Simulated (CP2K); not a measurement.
# Sn: 6 runs along one coordinate

System: Sn (Fd-3m, 2 atoms in the cell).
Method: Kohn-Sham DFT of a periodic cell, LDA, GTH-PADE with UZH-TZVP basis, no spin polarisation (CP2K 2026.2).

The 6 runs differ only in the geometry, by an even scaling of the cell at fixed fractional positions. The structure derives from an entry of the Crystallography Open Database.

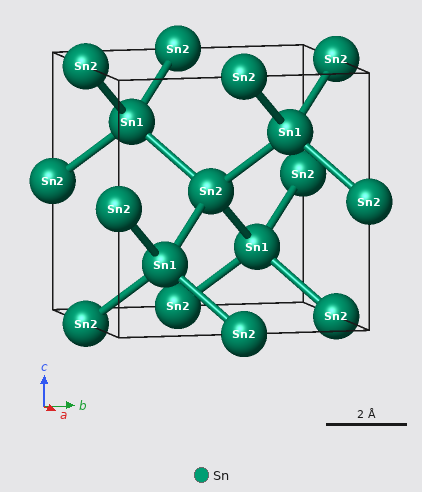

Figure 1. The structure of run 4 (ball-and-stick view of the cell 4 times as large as that of the calculation, set on its symmetry axes, seen slightly off an axis; atoms are numbered from 1 in the order of the input).

## Input of run 4
```
&GLOBAL
  PROJECT sn_eos
  RUN_TYPE ENERGY_FORCE
  PRINT_LEVEL LOW
&END GLOBAL
&FORCE_EVAL
  METHOD QS
  STRESS_TENSOR ANALYTICAL
  &DFT
    BASIS_SET_FILE_NAME BASIS_MOLOPT_UZH
    POTENTIAL_FILE_NAME GTH_POTENTIALS
    WFN_RESTART_FILE_NAME previous-RESTART.kp
    &MGRID
      CUTOFF 450
      REL_CUTOFF 60
      NGRIDS 5
    &END MGRID
    &QS
      METHOD GPW
      EPS_DEFAULT 1.0E-9
    &END QS
    &KPOINTS
      SCHEME MONKHORST-PACK 7 7 7
      GAMMA_CENTERED T
      SYMMETRY T
      SYMMETRY_BACKEND SPGLIB
    &END KPOINTS
    &SCF
      SCF_GUESS RESTART
      EPS_SCF 1.0E-6
      MAX_SCF 100
      ADDED_MOS 10
      CHOLESKY OFF
      EPS_EIGVAL 1.0E-7
      &DIAGONALIZATION ON
        ALGORITHM STANDARD
      &END DIAGONALIZATION
      &MIXING ON
        METHOD BROYDEN_MIXING
        ALPHA 0.4
        BETA 1.5
        NBUFFER 8
      &END MIXING
      &SMEAR ON
        METHOD FERMI_DIRAC
        ELECTRONIC_TEMPERATURE [K] 580.226
      &END SMEAR
    &END SCF
    &XC
      &XC_FUNCTIONAL
        &LDA_X
        &END LDA_X
        &LDA_C_PW
        &END LDA_C_PW
      &END XC_FUNCTIONAL
    &END XC
    &PRINT
      &KPOINTS ON
      &END KPOINTS
      &MULLIKEN ON
      &END MULLIKEN
      &MO ON
        ENERGIES T
        OCCUPATION_NUMBERS T
        &EACH
          QS_SCF 0
        &END EACH
        ADD_LAST NUMERIC
      &END MO
    &END PRINT
  &END DFT
  &SUBSYS
    &CELL
      A 4.6029204880 0.0000000000 0.0000000000
      B 2.3014602440 3.9862460742 0.0000000000
      C 2.3014602440 1.3287486914 3.7582688406
      PERIODIC XYZ
    &END CELL
    &COORD
      Sn  6.9043807320 3.9862460742 2.8187016305
      Sn  4.6029204880 2.6574973828 1.8791344203
    &END COORD
    &KIND Sn
      BASIS_SET TZVP-MOLOPT-PBE-GTH-q4
      POTENTIAL GTH-PADE-q4
    &END KIND
    &PRINT
      &ATOMIC_COORDINATES ON
      &END ATOMIC_COORDINATES
      &CELL ON
      &END CELL
      &SYMMETRY ON
      &END SYMMETRY
    &END PRINT
  &END SUBSYS
  &PRINT
    &FORCES ON
    &END FORCES
    &STRESS_TENSOR ON
    &END STRESS_TENSOR
  &END PRINT
&END FORCE_EVAL
```

Command:
```bash
OMP_NUM_THREADS=1 cp2k.psmp -i sn_eos.inp -o sn_eos.out
```

Lattice vectors (Å) and fractional positions of run 4:
```
   4.602920    0.000000    0.000000
   2.301460    3.986246    0.000000
   2.301460    1.328749    3.758269
Sn  0.750000  0.750000  0.750000
Sn  0.500000  0.500000  0.500000
```

Run 3 differs from it as follows:
```diff
-      A 4.6029204880 0.0000000000 0.0000000000
-      B 2.3014602440 3.9862460742 0.0000000000
-      C 2.3014602440 1.3287486914 3.7582688406
+      A 4.5419474744 0.0000000000 0.0000000000
+      B 2.2709737372 3.9334418955 0.0000000000
+      C 2.2709737372 1.3111472985 3.7084845835
-      Sn  6.9043807320 3.9862460742 2.8187016305
-      Sn  4.6029204880 2.6574973828 1.8791344203
+      Sn  6.8129212116 3.9334418955 2.7813634376
+      Sn  4.5419474744 2.6222945970 1.8542422918
```

## Results, with one run withheld

```tsv
run	volume per atom (Å³)	free energy per atom, from the lowest run given (meV)	pressure (GPa)
1	31.775	5.77	1.91
2	32.451	0.00	0.84
3	33.127	?	?
4	34.479	6.56	−1.73
5	35.155	15.30	−2.40
6	35.831	26.69	−2.99
```

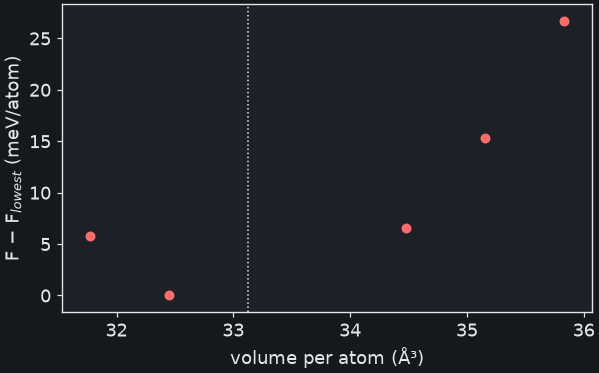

Figure 2. Free energy per atom of the runs given; the dotted line marks run 3.

Estimate the energy of run 3 from the others.

A cubic polynomial in V^(−2/3) (the Birch–Murnaghan form), fitted to the 5 runs given, misses them by at most 0.01 meV per atom. With x = V^(−2/3) − 0.09551 Å⁻², it reads F = 1.3271 − 3516.3 x + 1.0801e+06 x² + 4.4513e+06 x³ (meV per atom). At run 3 it gives −1.48 meV per atom, and the run itself gives −1.48. The slope of the fit gives a pressure −dF/dV of −0.12 GPa there, and the run prints −0.12 GPa. The fit has its minimum at 33.039 Å³ per atom, where V d²F/dV² gives 44.8 GPa: the bulk modulus at this level, since symmetry fixes the shape and the positions.

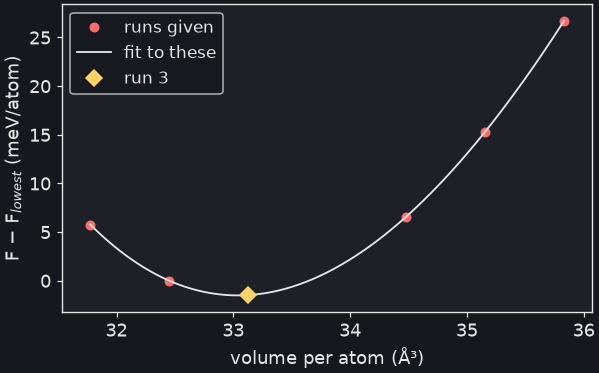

Figure 3. The fit and the withheld run.

## Some lines of the output (run 3)
```
[...]
 CELL_REF| Volume [angstrom^3]:                                        66.253881
                        Smear method:                                FERMI_DIRAC
  Step     Update method      Time    Convergence         Total energy    Change
  Fermi energy:                                                 0.11401237661218
  Total energy:                                                -7.13469111050623
  Total energy (extrapolated to T->0):                         -7.13466230494576
 MO| E(Fermi):            0.114012 a.u.          3.102435 eV
 MO| Band gap:            0.121386 a.u.          3.303091 eV
 MO| Band gap:            0.115631 a.u.          3.146477 eV
 MO| Band gap:            0.124058 a.u.          3.375778 eV
 MO| Band gap:            0.122169 a.u.          3.324386 eV
 MO| Band gap:            0.172325 a.u.          4.689196 eV
 MO| Band gap:            0.184082 a.u.          5.009139 eV
 MO| Band gap:            0.158535 a.u.          4.313957 eV
```

Run times: 6 timed runs behind this (LDA single point; inputs of 2 atoms) took 13 to 15 s of wall time each (median 14 s), on one thread of Arm Neoverse V1. The hosts were shared with other jobs.
